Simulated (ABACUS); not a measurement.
## Fields calculation of Th (part 2 of 3)

Continued. System: Th (Im-3m, 1 atom in the cell). Method: Kohn-Sham DFT of a periodic cell, LDA-PW92, spin-orbit coupling, PseudoDojo NC FR 0.4 PBE standard, unnamed-code NC actinides, spin-polarised (ABACUS 3.10.1); cutoff 1360.57 eV, 6×6×6 k-mesh, Gaussian smearing of 0.2 eV, collinear spins. The structure derives from an entry of the Crystallography Open Database. The settings are looser than a standard set-up, so the numbers are not reference values.

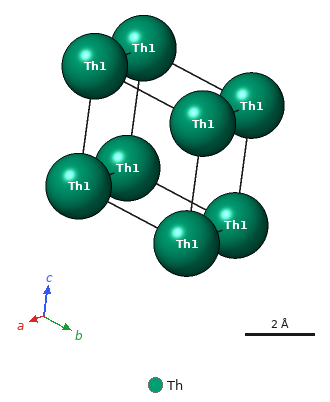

**Figure 1.** The structure as given in the input (spheres-only view of the cell of the calculation, seen slightly off an axis; atoms are numbered from 1 in the order of the input).

### Output, continued
```
 STATE ENERGY(eV) AND OCCUPATIONS    NSPIN == 4
 1/216 kpoint (Cartesian) = 0.0000 0.0000 0.0000 (987 pws)
       1       -69.8094     0.00462963
       2       -69.8094     0.00462963
       3       -69.8094     0.00462963
       4       -69.8094     0.00462963
       5       -63.0083     0.00462963
       6       -63.0083     0.00462963
       7       -63.0083     0.00462963
       8       -63.0083     0.00462963
       9       -63.0008     0.00462963
      10       -63.0008     0.00462963
      11       -21.9690     0.00462963
      12       -21.9690     0.00462963
      13       -4.20841     0.00462963
      14       -4.20841     0.00462963
      15        3.12812     0.00462963
      16        3.12812     0.00462963
      17        3.12812     0.00462963
      18        3.12812     0.00462963
      19        12.5633     0.00462963
      20        12.5633     0.00462963
      21        18.3327    5.44035e-15
      22        18.3327    5.44035e-15
      23        18.3327    5.44035e-15
      24        18.3327    5.44035e-15
      25        18.7138        0.00000
      26        18.7138        0.00000
      27        18.7981        0.00000
      28        18.7981        0.00000
      29        18.9063        0.00000
      30        18.9063        0.00000

 2/216 kpoint (Cartesian) = 0.0000 0.040552 0.040552 (995 pws)
       1       -69.8096     0.00462963
       2       -69.8096     0.00462963
       3       -69.8093     0.00462963
       4       -69.8093     0.00462963
       5       -63.0086     0.00462963
       6       -63.0086     0.00462963
       7       -63.0080     0.00462963
       8       -63.0080     0.00462963
       9       -63.0007     0.00462963
      10       -63.0007     0.00462963
      11       -21.9229     0.00462963
      12       -21.9229     0.00462963
      13       -4.35564     0.00462963
      14       -4.35564     0.00462963
      15        2.58533     0.00462963
      16        2.58533     0.00462963
      17        3.02755     0.00462963
      18        3.02755     0.00462963
      19        13.6355     0.00462963
      20        13.6355     0.00462963
      21        17.5478    0.000332719
      22        17.5478    0.000332719
      23        17.6107    0.000130854
      24        17.6107    0.000130854
      25        18.7916        0.00000
      26        18.7916        0.00000
      27        18.8781        0.00000
      28        18.8781        0.00000
      29        19.3043        0.00000
      30        19.3043        0.00000

 3/216 kpoint (Cartesian) = 0.0000 0.081103 0.081103 (982 pws)
       1       -69.8104     0.00462963
       2       -69.8104     0.00462963
       3       -69.8096     0.00462963
       4       -69.8096     0.00462963
       5       -63.0093     0.00462963
       6       -63.0093     0.00462963
       7       -63.0078     0.00462963
       8       -63.0078     0.00462963
       9       -63.0010     0.00462963
      10       -63.0010     0.00462963
      11       -21.8289     0.00462963
      12       -21.8289     0.00462963
      13       -4.65684     0.00462963
      14       -4.65684     0.00462963
      15        1.78163     0.00462963
      16        1.78163     0.00462963
      17        2.85417     0.00462963
      18        2.85417     0.00462963
      19        14.5925     0.00462963
      20        14.5925     0.00462963
      21        16.7324     0.00462959
      22        16.7324     0.00462959
      23        18.7149        0.00000
      24        18.7149        0.00000
      25        18.8726        0.00000
      26        18.8726        0.00000
      27        19.4373        0.00000
      28        19.4373        0.00000
      29        19.6822        0.00000
      30        19.6822        0.00000

 4/216 kpoint (Cartesian) = 0.0000 0.12165 0.12165 (982 pws)
       1       -69.8121     0.00462963
       2       -69.8121     0.00462963
       3       -69.8099     0.00462963
       4       -69.8099     0.00462963
       5       -63.0101     0.00462963
       6       -63.0101     0.00462963
       7       -63.0082     0.00462963
       8       -63.0082     0.00462963
       9       -63.0020     0.00462963
      10       -63.0020     0.00462963
      11       -21.7811     0.00462963
      12       -21.7811     0.00462963
      13       -4.80831     0.00462963
      14       -4.80831     0.00462963
      15        1.56862     0.00462963
      16        1.56862     0.00462963
      17        2.78695     0.00462963
      18        2.78695     0.00462963
      19        14.4066     0.00462963
      20        14.4066     0.00462963
      21        16.4351     0.00462963
      22        16.4351     0.00462963
      23        18.9914        0.00000
      24        18.9914        0.00000
      25        19.4142        0.00000
      26        19.4142        0.00000
      27        19.6099        0.00000
      28        19.6099        0.00000
      29        20.3985        0.00000
      30        20.3985        0.00000

 5/216 kpoint (Cartesian) = 0.0000 0.16221 0.16221 (974 pws)
       1       -69.8104     0.00462963
       2       -69.8104     0.00462963
       3       -69.8096     0.00462963
       4       -69.8096     0.00462963
       5       -63.0093     0.00462963
       6       -63.0093     0.00462963
       7       -63.0078     0.00462963
       8       -63.0078     0.00462963
       9       -63.0010     0.00462963
      10       -63.0010     0.00462963
      11       -21.8289     0.00462963
      12       -21.8289     0.00462963
      13       -4.65684     0.00462963
      14       -4.65684     0.00462963
      15        1.78163     0.00462963
      16        1.78163     0.00462963
      17        2.85417     0.00462963
      18        2.85417     0.00462963
      19        14.5925     0.00462963
      20        14.5925     0.00462963
      21        16.7324     0.00462959
      22        16.7324     0.00462959
      23        18.7149        0.00000
      24        18.7149        0.00000
      25        18.8726        0.00000
      26        18.8726        0.00000
      27        19.4373        0.00000
      28        19.4373        0.00000
      29        19.6822        0.00000
      30        19.6822        0.00000

 6/216 kpoint (Cartesian) = 0.0000 0.20276 0.20276 (989 pws)
       1       -69.8096     0.00462963
       2       -69.8096     0.00462963
       3       -69.8093     0.00462963
       4       -69.8093     0.00462963
       5       -63.0086     0.00462963
       6       -63.0086     0.00462963
       7       -63.0080     0.00462963
       8       -63.0080     0.00462963
       9       -63.0007     0.00462963
      10       -63.0007     0.00462963
      11       -21.9229     0.00462963
      12       -21.9229     0.00462963
      13       -4.35564     0.00462963
      14       -4.35564     0.00462963
      15        2.58533     0.00462963
      16        2.58533     0.00462963
      17        3.02755     0.00462963
      18        3.02755     0.00462963
      19        13.6355     0.00462963
      20        13.6355     0.00462963
      21        17.5478    0.000332719
      22        17.5478    0.000332719
      23        17.6107    0.000130854
      24        17.6107    0.000130854
      25        18.7916        0.00000
      26        18.7916        0.00000
      27        18.8781        0.00000
      28        18.8781        0.00000
      29        19.3043        0.00000
      30        19.3043        0.00000

[... levels at 210 further k points ...]

-------------------------------------------------------------------------------------------
       Total Magnetism (uB)                    x                    y                    z
-------------------------------------------------------------------------------------------
                        Th1         0.0000000000         0.0000000000         0.0000000000
-------------------------------------------------------------------------------------------

-------------------------------------------------------------------------------------------
       Total Magnetism (uB)       Magnitude (uB)       Polar (degree)     Azimuth (degree)
-------------------------------------------------------------------------------------------
                        Th1         0.0000000000                 -nan         0.0000000000
-------------------------------------------------------------------------------------------

 correction force for each atom along direction 1 is -1.40038e-13
 correction force for each atom along direction 2 is 6.36419e-16
 correction force for each atom along direction 3 is -4.16735e-14
------------------------------------------------------------------------------------------
 TOTAL-FORCE (eV/Angstrom)
------------------------------------------------------------------------------------------
                       Th1         0.0000000000         0.0000000000         0.0000000000
------------------------------------------------------------------------------------------

----------------------------------------------------------------
 TOTAL-STRESS (KBAR)
----------------------------------------------------------------
      -143.8242824806         0.0000000001        -0.0000000001
         0.0000000001      -143.8242824805         0.0000000001
        -0.0000000001         0.0000000001      -143.8242824813
----------------------------------------------------------------
 TOTAL-PRESSURE: -143.824282 KBAR

 --------------------------------------------
 !FINAL_ETOT_IS -4720.3895843063683060 eV
 --------------------------------------------
```

### Standard output
```
ABACUS v3.10.1

               Atomic-orbital Based Ab-initio Computation at UStc

 dft_functional readin is: LDA_X+LDA_C_PW
 dft_functional in pseudopot file is: PBE
 Please make sure this is what you need

%%%%%%%%%%%%%%%%%%%%%%%%%%%%%%%%%%%%%%%%%%%%%%%%%%%%%%%%%%%%%%%%%%%%%%%%%%%%%%%%%%%%%%%%%%%%%%%%%%%%%%%%%
 Warning: the number of valence electrons in pseudopotential > 4 for Th: [Rn] 6d2 7s2
 Pseudopotentials with additional electrons can yield (more) accurate outcomes, but may be less efficient.
 If you're confident that your chosen pseudopotential is appropriate, you can safely ignore this warning.
%%%%%%%%%%%%%%%%%%%%%%%%%%%%%%%%%%%%%%%%%%%%%%%%%%%%%%%%%%%%%%%%%%%%%%%%%%%%%%%%%%%%%%%%%%%%%%%%%%%%%%%%%

 UNIFORM GRID DIM        : 45 * 45 * 45
 UNIFORM GRID DIM(BIG)   : 15 * 15 * 15
func,idLDA_X 1
func,idLDA_C_PW 12
 ---------------------------------------------------------
 Self-consistent calculations for electrons
 ---------------------------------------------------------
 SPIN    KPOINTS         PROCESSORS  THREADS     NBASE
 4       216             4           4           44
 ---------------------------------------------------------
 Use Systematically Improvable Atomic bases
 ---------------------------------------------------------
 ELEMENT ORBITALS        NBASE       NATOM       XC
 Th      2s1p2d1f-7au    22          1
 ---------------------------------------------------------
 Initial plane wave basis and FFT box
 ---------------------------------------------------------
 -------------------------------------------
 SELF-CONSISTENT :
 -------------------------------------------
 START CHARGE      : atomic
 ITER     TMAGX      TMAGY      TMAGZ       AMAG        ETOT/eV          EDIFF/eV         DRHO     TIME/s
 GE1      5.56e-16  -7.54e-16  -6.85e-16   2.83e-15  -4.72041963e+03   0.00000000e+00   1.6540e-02   0.54
 GE2      1.64e-15  -1.22e-15  -6.46e-16   4.24e-15  -4.72038122e+03   3.84087411e-02   9.4278e-03   0.49
 GE3     -1.12e-16   7.36e-16  -3.19e-15   3.95e-15  -4.72038966e+03  -8.44281392e-03   1.0271e-03   0.49
 GE4     -2.94e-16   9.73e-17  -7.77e-16   2.40e-15  -4.72038955e+03   1.11133147e-04   5.4846e-04   0.50
 GE5      8.95e-16   1.76e-15  -9.11e-16   4.00e-15  -4.72038958e+03  -3.13858424e-05   2.8790e-05   0.50
 GE6      1.58e-15  -1.85e-16   1.06e-15   3.52e-15  -4.72038958e+03  -2.45243361e-08   1.1746e-06   0.50
 GE7      1.24e-15  -1.21e-15  -1.64e-15   3.37e-15  -4.72038958e+03  -7.64887052e-10   3.6089e-07   0.50
 GE8      1.72e-17  -9.48e-17   2.68e-15   3.43e-15  -4.72038958e+03   7.20030177e-10   1.5987e-08   0.49
----------------------------------------------------------------
 TOTAL-STRESS (KBAR)
----------------------------------------------------------------
      -143.8242824806         0.0000000001        -0.0000000001
         0.0000000001      -143.8242824805         0.0000000001
        -0.0000000001         0.0000000001      -143.8242824813
----------------------------------------------------------------
 TOTAL-PRESSURE: -143.824282 KBAR
```

### File mulliken.txt
```
 0
CALCULATE THE MULLIkEN ANALYSIS FOR EACH ATOM
 Total charge:	22
Decomposed Mulliken populations
0                             Zeta of Th              Spin 1              Spin 2              Spin 3              Spin 4
s                                      0              2.0017              0.0000              0.0000              0.0000
s                                      1              0.8705              0.0000              0.0000              0.0000
SUM OVER M+Zeta                                       2.8721              0.0000              0.0000              0.0000

pz                                     0              1.9822              0.0000              0.0000              0.0000
px                                     0              1.9822              0.0000              0.0000              0.0000
py                                     0              1.9822              0.0000              0.0000              0.0000
SUM OVER M                                            5.9466              0.0000              0.0000              0.0000
SUM OVER M+Zeta                                       5.9466              0.0000              0.0000              0.0000

dz^2                                   0              1.9999              0.0000              0.0000              0.0000
dxz                                    0              1.9999              0.0000              0.0000              0.0000
dyz                                    0              1.9999              0.0000              0.0000              0.0000
dx^2-y^2                               0              1.9999              0.0000              0.0000              0.0000
dxy                                    0              1.9999              0.0000              0.0000              0.0000
SUM OVER M                                            9.9995              0.0000              0.0000              0.0000
dz^2                                   1              0.5744              0.0000              0.0000              0.0000
dxz                                    1              0.5817              0.0000              0.0000              0.0000
dyz                                    1              0.5817              0.0000              0.0000              0.0000
dx^2-y^2                               1              0.5744              0.0000              0.0000              0.0000
dxy                                    1              0.5817              0.0000              0.0000              0.0000
SUM OVER M                                            2.8937              0.0000              0.0000              0.0000
SUM OVER M+Zeta                                      12.8933              0.0000              0.0000              0.0000

fz^3                                   0              0.0255              0.0000              0.0000              0.0000
fxz^2                                  0              0.0467              0.0000              0.0000              0.0000
fyz^2                                  0              0.0467              0.0000              0.0000              0.0000
fzx^2-zy^2                             0              0.0595              0.0000              0.0000              0.0000
fxyz                                   0              0.0331              0.0000              0.0000              0.0000
fx^3-3*xy^2                            0              0.0382              0.0000              0.0000              0.0000
f3yx^2-y^3                             0              0.0382              0.0000              0.0000              0.0000
SUM OVER M                                            0.2880              0.0000              0.0000              0.0000
SUM OVER M+Zeta                                       0.2880              0.0000              0.0000              0.0000

SUM OVER M+Zeta+L                                    22.0000              0.0000              0.0000              0.0000

Total Charge on atom:                 Th             22.0000
Total Magnetism on atom:              Th              0.0000              0.0000              0.0000
```

This output came from the following input.

### The input
```python
"""ABACUS run from a structure file: ASE reads it, the script writes STRU, KPT and INPUT."""
import re
import subprocess
from ase.io import read
from ase.units import Bohr

atoms = read("Th.xyz")
atoms = atoms[(-atoms.numbers).argsort(kind="stable")]  # ABACUS lists atoms element by element
pseudo = {'Th': 'Th.upf'}
orbital = {'Th': 'Th_confined-atom_7au_2s1p2d1f.orb'}
magmoms = [[0.0, 0.0, 0.0]]
kmesh = [6, 6, 6]
params = {
    'suffix': 'Th',
    'calculation': 'scf',
    'basis_type': 'lcao',
    'pseudo_dir': './',
    'orbital_dir': './',
    'symmetry': 0,
    'dft_functional': 'LDA_X+LDA_C_PW',
    'ecutwfc': 100,
    'pseudo_rcut': 7,
    'nspin': 4,
    'nbands': 30,
    'ks_solver': 'genelpa',
    'smearing_method': 'gauss',
    'smearing_sigma': 0.01469973,
    'scf_thr': 1e-07,
    'scf_nmax': 100,
    'mixing_type': 'broyden',
    'mixing_beta': 0.4,
    'cal_force': 1,
    'cal_stress': 1,
    'noncolin': 0,
    'lspinorb': 1,
    'out_mul': 1,
    'out_chg': 1,
    'out_pot': 2,
    'out_elf': 0,
}

symbols = atoms.get_chemical_symbols()
elements = list(dict.fromkeys(symbols))
lines = ["ATOMIC_SPECIES"] + [f"{e} {atoms.get_masses()[symbols.index(e)]:.4f} {pseudo[e]}" for e in elements]
if orbital:
    lines += ["", "NUMERICAL_ORBITAL"] + [orbital[e] for e in elements]
lines += ["", "LATTICE_CONSTANT", f"{1 / Bohr:.10f}", "", "LATTICE_VECTORS"]
lines += [" ".join(f"{x:.10f}" for x in v) for v in atoms.cell]
lines += ["", "ATOMIC_POSITIONS", "Direct"]
for e in elements:
    lines += ["", e, "0.0", str(symbols.count(e))]
    for i, p in enumerate(atoms.get_scaled_positions(wrap=False)):
        if symbols[i] == e:
            mag = "" if magmoms is None else " mag " + " ".join(str(x) for x in (magmoms[i] if isinstance(magmoms[i], list) else [magmoms[i]]))
            lines.append(" ".join(f"{x:.10f}" for x in p) + " 1 1 1" + mag)
open("STRU", "w").write("\n".join(lines) + "\n")
open("KPT", "w").write("K_POINTS\n0\nGamma\n%d %d %d 0 0 0\n" % tuple(kmesh))
open("INPUT", "w").write("INPUT_PARAMETERS\n" + "".join(f"{k:<20s}{v}\n" for k, v in params.items()))

done = subprocess.run(['mpirun', '-np', '4', 'abacus'])
if done.returncode:
    raise SystemExit(done.returncode)
log = open("OUT.Th/running_scf.log").read()
print("final energy (eV):", re.findall(r"FINAL_ETOT_IS (\S+)", log))
```

### File Th.xyz
```
1
Lattice="-2.0550000000 2.0550000000 2.0550000000 2.0550000000 -2.0550000000 2.0550000000 2.0550000000 2.0550000000 -2.0550000000" Properties=species:S:1:pos:R:3 pbc="T T T"
Th     0.0000000000      0.0000000000      0.0000000000
```

### File INPUT
```
INPUT_PARAMETERS
suffix              Th
calculation         scf
basis_type          lcao
pseudo_dir          ./
orbital_dir         ./
symmetry            0
dft_functional      LDA_X+LDA_C_PW
ecutwfc             100
pseudo_rcut         7
nspin               4
nbands              30
ks_solver           genelpa
smearing_method     gauss
smearing_sigma      0.01469973
scf_thr             1e-07
scf_nmax            100
mixing_type         broyden
mixing_beta         0.4
cal_force           1
cal_stress          1
noncolin            0
lspinorb            1
out_mul             1
out_chg             1
out_pot             2
out_elf             0
```

### File STRU
```
ATOMIC_SPECIES
Th 232.0377 Th.upf

NUMERICAL_ORBITAL
Th_confined-atom_7au_2s1p2d1f.orb

LATTICE_CONSTANT
1.8897261258

LATTICE_VECTORS
-2.0550000000 2.0550000000 2.0550000000
2.0550000000 -2.0550000000 2.0550000000
2.0550000000 2.0550000000 -2.0550000000

ATOMIC_POSITIONS
Direct

Th
0.0
1
-0.0000000000 0.0000000000 0.0000000000 1 1 1 mag 0.0 0.0 0.0
```

### File KPT
```
K_POINTS
0
Gamma
6 6 6 0 0 0
```

Command:
```bash
OMP_NUM_THREADS=1 python run_abacus.py > log
```

Hardware: 4 MPI ranks of Intel Xeon 6975P-C (Granite Rapids). The host was shared with other jobs.
